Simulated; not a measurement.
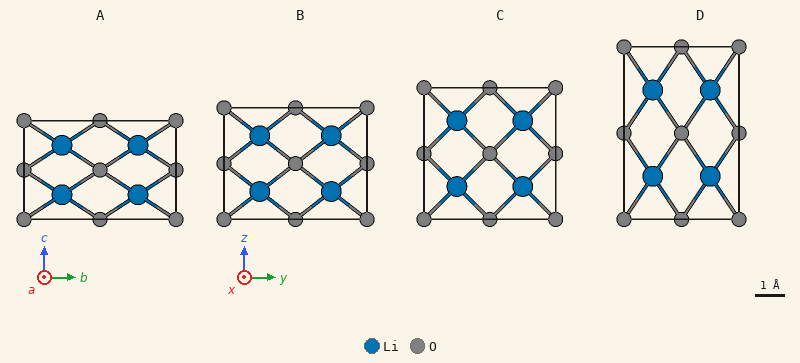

Frames of a one-coordinate scan of a crystal of Li$_{2}$O (Fm-3m). x, y and z are the Cartesian axes of the input. The picture is a ball-and-stick view of the conventional cell (4 times the calculation's cell), seen along the a axis. Lengths and directions refer to the drawn axes.

Level of theory: DFT r2SCAN, scalar-relativistic, plane waves, PAW. Settings: plane-wave cutoff 500 eV; k-point mesh 10 × 10 × 10; occupations gaussian; smearing width 0.05 eV; no spin polarisation. Energies (free energies at the smearing named) are counted from the cell as listed in its source, which wasn't relaxed.

> Which coordinate changes from frame to frame?

The ratio of the cell's length along z to its lengths across, counted as 1 for the reference, is changed at fixed volume (a tetragonal or Bain path), with the atoms kept at their fractional coordinates. In the frames the relative ratio is 0.65 (A), 0.78 (B), 1.00 (C), 1.50 (D). Their energies are 549 meV/atom, 185 meV/atom, 0 meV/atom, 672 meV/atom.

Cost: 13 of the runs behind this (r2SCAN single point; inputs of 3 atoms) took 2.2 to 4.3 s of wall time each (median 3.6 s), on one thread of Arm Neoverse V1. The hosts were shared, and the program was a development build.
